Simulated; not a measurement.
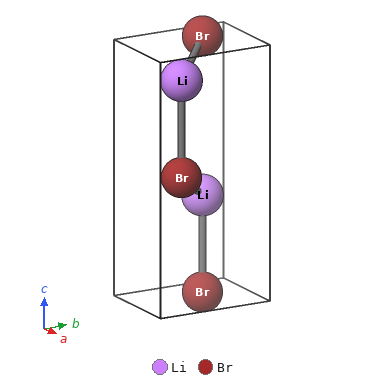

System: LiBr, space group P6_3mc (No. 186). The picture shows the cell.

Starting cell:
```xyz
4
Lattice="4.1399 0.0000 0.0000 -2.0699 3.5852 0.0000 0.0000 0.0000 6.6933" Properties=species:S:1:pos:R:3 pbc="T T T"
Li    2.0699    1.1951    5.8692
Li    0.0000    2.3902    2.5225
Br    2.0699    1.1951    3.3341
Br    0.0000    2.3902    6.6807
```

Computed with an electronic-structure code: biaxial strain in the xy plane and strain along z of a crystal, fractional coordinates fixed, by plane-wave density functional theory with PAW datasets, free energies less that of the undisturbed cell. Level: LDA, no spin polarisation.

- wave cutoff: 420 eV
- k mesh: 6×6×4
- occupations: Gaussian
- smearing width: 0.05 eV
- k shift: (0, 0, 0) (mesh steps)
- start: as given

Predict the map of the energy change over strain zz and strain xx = yy. The grid: strain zz −0.08, 0, 0.08 ; strain xx = yy −0.08, 0, 0.08.

At the origin the energy is lower than all eight neighbouring grid points, so a minimum lies at or close to the given structure. The energy change is least, 0 meV/atom, at strain zz of 0 and strain xx = yy of 0, and largest, 121 meV/atom, at strain zz of 0.08 and strain xx = yy of 0.08. Near the origin the softest direction lies along strain zz, turned by about 16° so that strain xx = yy takes the opposite sign; the curvature across the valley is 3.0 times that along it.

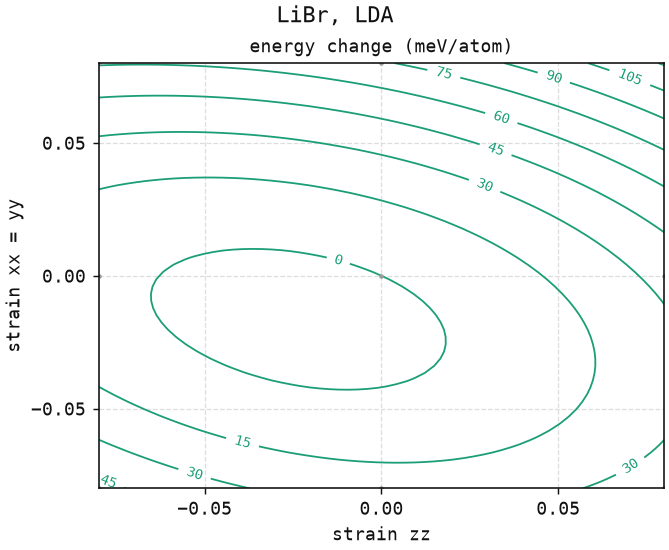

Caveats: reference crystal is not relaxed.

Run times: 9 of the runs behind this (LDA single point; inputs of 4 atoms) took 3.8 to 5.6 s of wall time each (median 4.3 s), on one thread (processor not recorded). The program was a development build.
